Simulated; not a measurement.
# Mo2N: what the fields show

```yaml
crystal:
  lattice:
    - [4.25344, 0.00000, 0.00000]
    - [0.00000, 4.25344, 0.00000]
    - [0.00000, 0.00000, 8.02941]
  atoms:
    - { symbol: Mo, position: [0.00000, 0.00000, 0.26068] }
    - { symbol: Mo, position: [0.50000, 0.50000, 0.76068] }
    - { symbol: Mo, position: [0.50000, 0.00000, 0.01068] }
    - { symbol: Mo, position: [0.00000, 0.50000, 0.51068] }
    - { symbol: Mo, position: [0.50000, 0.00000, 0.48932] }
    - { symbol: Mo, position: [0.00000, 0.50000, 0.98932] }
    - { symbol: Mo, position: [0.00000, 0.00000, 0.73932] }
    - { symbol: Mo, position: [0.50000, 0.50000, 0.23932] }
    - { symbol: N, position: [0.00000, 0.00000, 0.00000] }
    - { symbol: N, position: [0.50000, 0.50000, 0.50000] }
    - { symbol: N, position: [0.00000, 0.50000, 0.25000] }
    - { symbol: N, position: [0.50000, 0.00000, 0.75000] }
```

Space group I4₁/amd; computed pressure about −3 GPa in this cell; the program warned that a starting moment wasn't kept; spin-polarised, but the moments vanished.

These are results of DFT r2SCAN, scalar-relativistic, plane waves, PAW, not measurements.

Core electrons are frozen (PAW), and the valence fields are smoothed inside the atomic spheres.

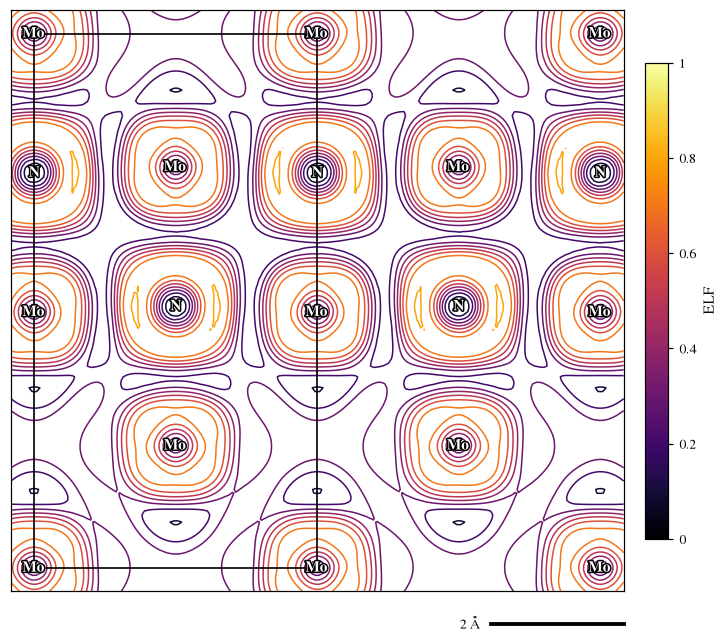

Figure 1. Electron localisation function on the (010) plane of the conventional cell.

**Describe what can be read from this map.**

- The plane passes through Mo and N nuclei.
- Mo–N (2.09 Å): the ELF peaks at about 0.80 in the valence shell of N, 0.6 Å from its nucleus, and drops to about 0.20 between the two atoms.
- Mo–Mo (2.81 Å): the ELF is about 0.40 at the midpoint.
- The features right at Mo lie inside the PAW spheres, where the map follows smoothed inner orbitals and isn't to be read closely.

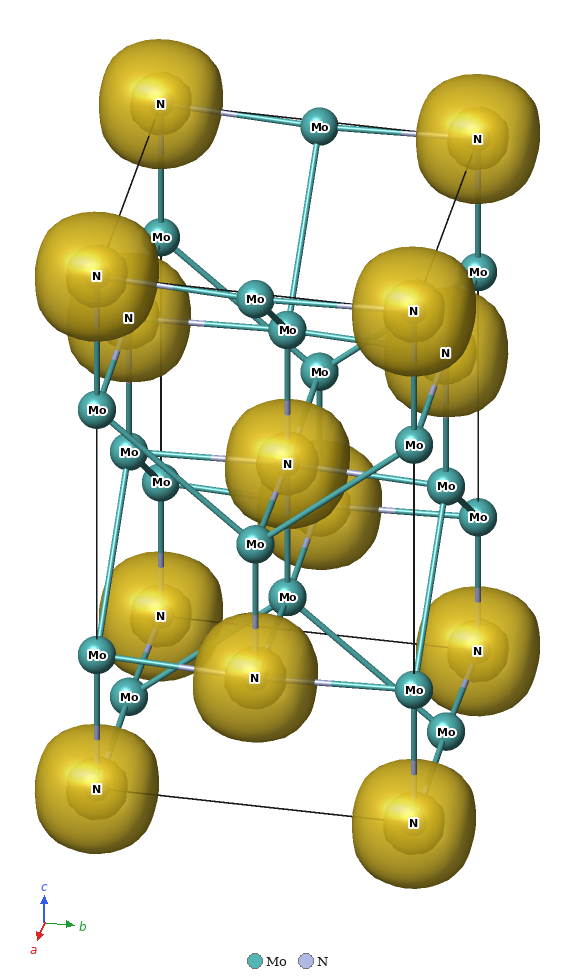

Figure 2. Isosurface of the electron localisation function at 0.65 (yellow), seen at an oblique angle. Only the valence region is drawn (cores and ρ < 0.01 e/Å³ removed). Sticks mark near contacts.

**Where are the electrons localised?**

At this value the surface marks out four regions wrapped around N (the valence shell of each), counted in one cell of 12 atoms. Any copies at cell faces, edges or corners count once.

**Does the calculation make it a metal, or give it a gap?**

It has no gap at the Fermi level in this calculation; for some compounds with open d or f shells that is a failure of the functional, or of the magnetic order tried, and not a property.

**Which way does charge flow, and how much by Bader's partition?**

Electrons move from Mo towards N. Bader charges: Mo +0.79 and N −1.57 e.

The r2SCAN single point behind this (6 atoms in its input) took 5.9 min of wall time on one thread (processor not recorded). The command was `dft run input.yaml --threads 1 --pin off --max-ram 2560MiB --backend cpu --events-out ev --progress --plain --runs-dir out`. The program was a development build.
